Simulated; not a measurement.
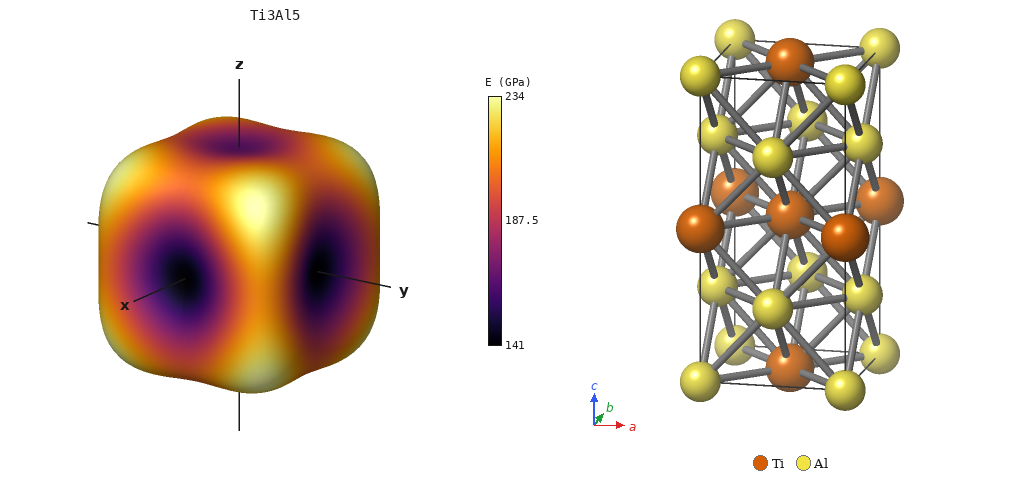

Plotted: Young's modulus as a surface whose radius and colour give its value in each direction for Ti₃Al₅, space group P4/mmm (No. 123). The cell is drawn beside the plot.

Starting cell:
```xyz
8
Lattice="3.8947 0.0000 0.0000 0.0000 3.8947 0.0000 0.0000 0.0000 8.2611" Properties=species:S:1:pos:R:3 pbc="T T T"
Ti    0.0000    0.0000    4.1305
Ti    1.9473    1.9473    0.0000
Ti    1.9473    1.9473    4.1305
Al    0.0000    1.9473    2.0841
Al    0.0000    1.9473    6.1770
Al    1.9473    0.0000    2.0841
Al    1.9473    0.0000    6.1770
Al    0.0000    0.0000    0.0000
```

Calculation: elastic stress-strain coefficients at zero temperature from small strains of the given cell, Voigt order xx yy zz yz xz xy, Cartesian axes of the cell vectors; plane waves with PAW datasets, Γ-centred k mesh. Level: PBEsol, no spin polarisation.

- wave cutoff: 420 eV
- k mesh: 10×10×4
- occupations: Fermi–Dirac
- smearing width: 0.15 eV
- ions: clamped
- strain amplitude: 0.005

Q: Between which limits does E lie over all directions?

A: Over all directions E runs from 141 to 234 GPa, a ratio of 1.66.

Q: What is E along the Cartesian axes and along their diagonal?

A: E is 141 GPa along x, 141 GPa along y and 167 GPa along z, and 234 GPa along the body diagonal x + y + z.

Caveats: metal sensitive to the k mesh.

Time and hardware: the PBEsol elastic-constant run behind this (8 atoms in its input) took 1.7 min of wall time on 2 threads of Arm Neoverse V2, with a peak memory of 0.81 GiB. The command was `dft run input.yaml --threads 2 --pin off --max-ram 6144MiB --backend cpu --events-out ev --progress --plain --runs-dir out`. The host was shared, and the program was a development build.
